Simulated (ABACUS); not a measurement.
**Run report: BaO, band-structure run (part 1 of 2)**

System: BaO (Fm-3m, 2 atoms in the cell).
Method: Kohn-Sham DFT of a periodic cell, PBE, PseudoDojo NC SR 0.5 PBE stringent, no spin polarisation (ABACUS 3.10.1).

The structure derives from an entry of the Crystallography Open Database.

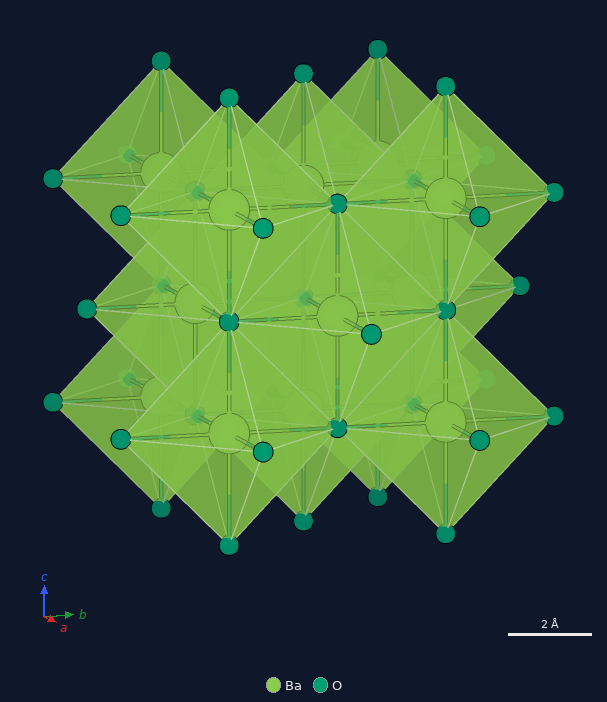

Fig. 1: The structure (polyhedral view of the cell 4 times as large as that of the calculation, set on its symmetry axes, seen slightly off an axis; polyhedra are completed across the faces of the cell).

**Input**
```
INPUT_PARAMETERS
suffix              BaO
calculation         scf
basis_type          pw
pseudo_dir          ./
symmetry            1
dft_functional      pbe
ecutwfc             92
pseudo_rcut         10
nspin               1
nbands              18
ks_solver           dav
smearing_method     fd
smearing_sigma      0.00367493
scf_thr             1e-08
scf_nmax            100
mixing_type         broyden
mixing_beta         0.7
cal_force           1
cal_stress          1
out_chg             1
kpar                4
```

**File STRU**
```
ATOMIC_SPECIES
Ba 137.3270 Ba.upf
O 15.9990 O.upf

LATTICE_CONSTANT
1.8897261246

LATTICE_VECTORS
0.0000000000 2.7500000000 2.7500000000
2.7500000000 0.0000000000 2.7500000000
2.7500000000 2.7500000000 0.0000000000

ATOMIC_POSITIONS
Direct

Ba
0.0
1
0.0000000000 0.0000000000 0.0000000000 1 1 1

O
0.0
1
0.5000000000 0.5000000000 0.5000000000 1 1 1
```

**File KPT**
```
K_POINTS
0
Gamma
6 6 6 0 0 0
```

Hardware: 4 threads of AMD EPYC (Zen 5), 16 GiB of memory available, shared host.

Run as:
```bash
OMP_NUM_THREADS=1 mpirun -np 4 abacus > log
```

**Log**
```
ABACUS v3.10.1

               Atomic-orbital Based Ab-initio Computation at UStc

 ------------------------------------------------------------------------------------

 READING GENERAL INFORMATION
                           global_out_dir = OUT.BaO/
                           global_in_card = INPUT
                               pseudo_dir = ./
                              orbital_dir =
                                    DSIZE = 4
                                    GSIZE = 1

 READING UNITCELL INFORMATION
                                    ntype = 2
                  lattice constant (Bohr) = 1.88973
              lattice constant (Angstrom) = 1

 READING ATOM TYPE 1
                               atom label = Ba
                      L=0, number of zeta = 1
                      L=1, number of zeta = 1
                      L=2, number of zeta = 1
             number of atom for this type = 1

 READING ATOM TYPE 2
                               atom label = O
                      L=0, number of zeta = 1
                      L=1, number of zeta = 1
                      L=2, number of zeta = 1
             number of atom for this type = 1

                        TOTAL ATOM NUMBER = 2
DIRECT COORDINATES
    atom                   x                   y                   z     mag                  vx                  vy                  vz
taud_Ba1            0.0000000000        0.0000000000        0.0000000000  0.0000        0.0000000000        0.0000000000        0.0000000000
taud_O1            0.5000000000        0.5000000000        0.5000000000  0.0000        0.0000000000        0.0000000000        0.0000000000

                          Volume (Bohr^3) = 280.689
                             Volume (A^3) = 41.5937

 Lattice vectors: (Cartesian coordinate: in unit of a_0)
                   +0               +2.75               +2.75
                +2.75                  +0               +2.75
                +2.75               +2.75                  +0
 Reciprocal vectors: (Cartesian coordinate: in unit of 2 pi/a_0)
            -0.181818           +0.181818           +0.181818
            +0.181818           -0.181818           +0.181818
            +0.181818           +0.181818           -0.181818
 The esolver type has been set to : ksdft_pw

                PAO radial cut off (Bohr) = 10

 Read in pseudopotential file is Ba.upf
                     pseudopotential type = NC
          exchange-correlation functional = PBE
                 nonlocal core correction = 1
                        valence electrons = 10
                                     lmax = 3
                           number of zeta = 3
                     number of projectors = 8
                           L of projector = 0
                           L of projector = 0
                           L of projector = 1
                           L of projector = 1
                           L of projector = 2
                           L of projector = 2
                           L of projector = 3
                           L of projector = 3
                PAO radial cut off (Bohr) = 10

 Read in pseudopotential file is O.upf
                     pseudopotential type = NC
          exchange-correlation functional = PBE
                 nonlocal core correction = 1
                        valence electrons = 6
                                     lmax = 2
                           number of zeta = 2
                     number of projectors = 5
                           L of projector = 0
                           L of projector = 0
                           L of projector = 1
                           L of projector = 1
                           L of projector = 2
     initial pseudo atomic orbital number = 9

 SETUP THE ELECTRONS NUMBER
            electron number of element Ba = 10
      total electron number of element Ba = 10
             electron number of element O = 6
       total electron number of element O = 6
            AUTOSET number of electrons:  = 16
                           occupied bands = 8
                                   NBANDS = 18
                                   NLOCAL = 18

%%%%%%%%%%%%%%%%%%%%%%%%%%%%%%%%%%%%%%%%%%%%%%%%%%%%%%%%%%%%%%%%%%%%%%%%%%%%%%%%%%%%%%%%%%%%%%%%%%%%%%%%%%
 Warning: the number of valence electrons in pseudopotential > 2 for Ba: [Xe] 6s2
 Pseudopotentials with additional electrons can yield (more) accurate outcomes, but may be less efficient.
 If you're confident that your chosen pseudopotential is appropriate, you can safely ignore this warning.
%%%%%%%%%%%%%%%%%%%%%%%%%%%%%%%%%%%%%%%%%%%%%%%%%%%%%%%%%%%%%%%%%%%%%%%%%%%%%%%%%%%%%%%%%%%%%%%%%%%%%%%%%%

 SETUP THE PLANE WAVE BASIS
 energy cutoff for charge/potential (unit:Ry) = 368
            fft grid for charge/potential = [ 45, 45, 45 ]
                        fft grid division = [ 1, 1, 1 ]
        big fft grid for charge/potential = [ 45, 45, 45 ]
                                     nbxx = 91125
                                     nrxx = 91125

 SETUP PLANE WAVES FOR CHARGE/POTENTIAL
                    number of plane waves = 33487
                         number of sticks = 1369

 PARALLEL PW FOR CHARGE/POTENTIAL
     PROC   COLUMNS(POT)             PW
        1           1369          33487
 --------------- sum -------------------
        1           1369          33487
                            number of |g| = 338
                                  max |g| = 33.1901
                                  min |g| = 0

----------- Double Check Mixing Parameters Begin ------------
mixing_type: broyden
mixing_beta: 0.7
mixing_gg0: 1
mixing_gg0_min: 0.1
mixing_ndim: 8
----------- Double Check Mixing Parameters End ------------

 LATTICE VECTORS: (CARTESIAN COORDINATE: IN UNIT OF A0)
                   +0               +2.75               +2.75
                +2.75                  +0               +2.75
                +2.75               +2.75                  +0
                       right hand lattice = 1
                                   NORM_A = 3.88909
                                   NORM_B = 3.88909
                                   NORM_C = 3.88909
                           ALPHA (DEGREE) = 60
                           BETA  (DEGREE) = 60
                           GAMMA (DEGREE) = 60

 The lattice vectors have been changed (STRU_SIMPLE.cif)

(for optimal symmetric configuration:)
                             BRAVAIS TYPE = 3
                     BRAVAIS LATTICE NAME = 03. Cubic F (face-centered)
                                    ibrav = 3
                                    IBRAV = 3
                                  BRAVAIS = FACE CENTERED CUBIC
                       LATTICE CONSTANT A = 5.5
Original cell was already a primitive cell.
                        ROTATION MATRICES = 48
              PURE POINT GROUP OPERATIONS = 48
                   SPACE GROUP OPERATIONS = 48
                              POINT GROUP = O_h
               POINT GROUP IN SPACE GROUP = O_h

 SETUP K-POINTS
                                    nspin = 1
                   Input type of k points = Monkhorst-Pack(Gamma)
                                   nkstot = 216
                       right hand lattice = 1
(for reciprocal lattice: )
                             BRAVAIS TYPE = 2
                     BRAVAIS LATTICE NAME = 02. Cubic I (body-centered)
                                    ibrav = 2
                       right hand lattice = 1
(for k-lattice: )
                             BRAVAIS TYPE = 2
                     BRAVAIS LATTICE NAME = 02. Cubic I (body-centered)
                                    ibrav = 2
                       right hand lattice = 1
                        ROTATION MATRICES = 48
                               nkstot_ibz = 16
K-POINTS REDUCTION ACCORDING TO SYMMETRY
     IBZ    DIRECT_X    DIRECT_Y    DIRECT_Z  WEIGHT  ibz2bz
       1  0.00000000  0.00000000  0.00000000  0.0046       0
       2  0.16666667  0.16666667  0.16666667  0.0370       1
       3  0.33333333  0.33333333  0.33333333  0.0370       2
       4  0.50000000  0.50000000  0.50000000  0.0185       3
       5  0.16666667  0.16666667  0.00000000  0.0278       7
       6  0.33333333  0.33333333  0.16666667  0.1111       8
       7  0.50000000  0.50000000  0.33333333  0.1111       9
       8  0.50000000  0.33333333  0.33333333  0.1111      10
       9  0.33333333  0.16666667  0.16666667  0.0556      11
      10  0.33333333  0.33333333  0.00000000  0.0278      14
      11  0.50000000  0.50000000  0.16666667  0.1111      15
      12 -0.33333333  0.33333333  0.33333333  0.0556      16
      13  0.50000000  0.50000000  0.00000000  0.0139      21
      14  0.50000000  0.33333333  0.16666667  0.1111      51
      15  0.50000000  0.33333333 -0.33333333  0.1111      52
      16  0.50000000  0.33333333 -0.16666667  0.0556      58

                               nkstot now = 16
[... K-POINTS DIRECT COORDINATES: 16 rows ...]

           k-point number in this process = 4
       minimum distributed K point number = 4
[... stars of the k points ...]

[... K-POINTS CARTESIAN COORDINATES: 4 rows ...]

[... K-POINTS DIRECT COORDINATES: 4 rows ...]

 SETUP PLANE WAVES FOR WAVE FUNCTIONS
     energy cutoff for wavefunc (unit:Ry) = 92
              fft grid for wave functions = [ 45, 45, 45 ]
                    number of plane waves = 4909
                         number of sticks = 379

 PARALLEL PW FOR WAVE FUNCTIONS
     PROC   COLUMNS(POT)             PW
        1            379           4909
 --------------- sum -------------------
        1            379           4909

 SETUP NONLOCAL PSEUDOPOTENTIALS IN PLANE WAVE BASIS
 Ba non-local projectors:
 projector 1 L=0
 projector 2 L=0
 projector 3 L=1
 projector 4 L=1
 projector 5 L=2
 projector 6 L=2
 projector 7 L=3
 projector 8 L=3
 O non-local projectors:
 projector 1 L=0
 projector 2 L=0
 projector 3 L=1
 projector 4 L=1
 projector 5 L=2
      TOTAL NUMBER OF NONLOCAL PROJECTORS = 45

 Init Non-Local PseudoPotential table :
 Init Non-Local-Pseudopotential done.

                                     npwx = 4279

 Make real space PAO into reciprocal space.
       max mesh points in Pseudopotential = 1001
     dq(describe PAO in reciprocal space) = 0.01
                                    max q = 1155

 number of pseudo atomic orbitals for Ba is 3
WARNING: norm of atomic wavefunction # 3 of atomic type Ba is 0.995853, renormalized

 number of pseudo atomic orbitals for O is 2

 -------------------------------------------
 SELF-CONSISTENT
 -------------------------------------------
                                 init_chg = atomic

 PW ALGORITHM --------------- ION=   1  ELEC=   1--------------------------------

 Density error is 0.732130560297
                          Error Threshold = 0.01
----------------------------------------------------------
     Energy           Rydberg                 eV
```
